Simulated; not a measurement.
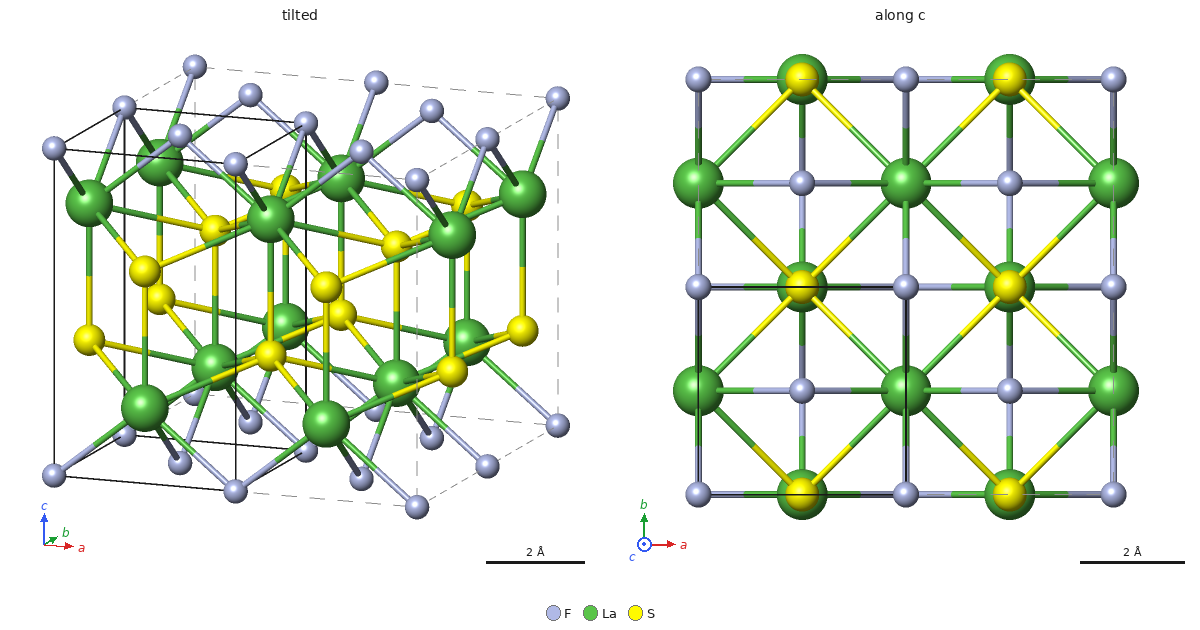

Ball-and-stick representation of a periodic structure, projected slightly off an axis and along the c axis. A block of 2×2×1 cells is shown, with one conventional unit cell in solid outline.

Explain the picture.

Its composition is LaSF. The lattice is primitive tetragonal and the space group P4/nmm (No. 129). Prototype: PbFCl type. Atoms per cell: 6 (2 La, 2 S, 2 F). The neighbours of F are four La in a distorted tetrahedral arrangement at about 2.6 Å. The La atoms are each bonded to five S and four F (about 2.9 to 3.0 Å to S, 2.6 Å to F). S is surrounded by five La at about 2.9 to 3.0 Å. The bonds build a three-dimensional framework.

Note that this is a structure as deposited in the Crystallography Open Database, scaled to 97.8 % of the listed volume, and that it hasn't been relaxed. A calculation with the program used it as input.

Timing: the run behind this (6 atoms in its input) took 36 s on one thread (processor not recorded). The program was a development build.
